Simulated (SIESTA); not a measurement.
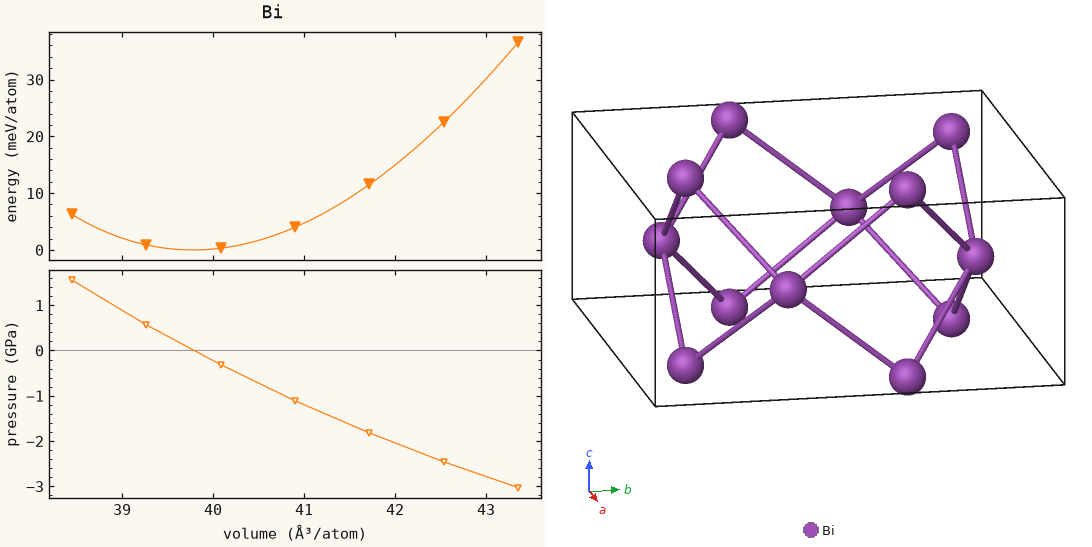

The plot gives the computed energy and pressure against volume for Bi, space group I4/mcm (No. 140). The conventional cell is drawn beside the plot.

Cell as given: a = 6.623 Å, b = 6.623 Å, c = 6.623 Å, α = 95.58°, β = 95.58°, γ = 143.66°; 4 atoms.

Computed with SIESTA 5.4.2: DFT in numerical atomic orbitals with pseudopotentials, no spin polarisation; energies at scaled volumes of the given cell, shape and fractions fixed, counted from the fit's minimum, third-order Birch-Murnaghan fit. Level: PBEsol.

| setting | value |
| --- | --- |
| k mesh | 7×7×7 |
| occupations | Fermi–Dirac |
| smearing width | 0.05 eV |
| potentials | PseudoDojo 0.4 standard, converted to PSML, two zetas on semicore shells |
| program settings | basis DZP, mesh cutoff 500 Ry |

Question: Give the fitted equation-of-state parameters.

Answer: A third-order Birch–Murnaghan fit gives V0 = 39.78 Å³/atom, B0 = 42.5 GPa and B′ = 4.3.

Question: How does the pressure vary with volume?

Answer: It falls from 1.56 GPa at volume 38.446 Å³/atom to −3.03 GPa at 43.354 Å³/atom, and changes sign near 39.79 Å³/atom.

Keep in mind: mulliken charges mean little with such far-reaching orbitals; spin-orbit coupling left out, heavy elements; the atomic fractions, and in a volume scan the shape, are frozen while scaling, which makes layered, chain and framework solids too stiff.

The computed values:

| volume (Å³/atom) | energy (meV/atom) | pressure (GPa) |
| --- | --- | --- |
| 38.446 | 6.28 | 1.56 |
| 39.264 | 0.92 | 0.57 |
| 40.082 | 0.29 | −0.31 |
| 40.900 | 3.99 | −1.11 |
| 41.718 | 11.53 | −1.82 |
| 42.536 | 22.49 | −2.46 |
| 43.354 | 36.55 | −3.03 |

Timing: the PBEsol equation of state behind this (4 atoms in its input) needed 10 min (wall time) on one thread of Arm Neoverse V2. The host was shared with other jobs.
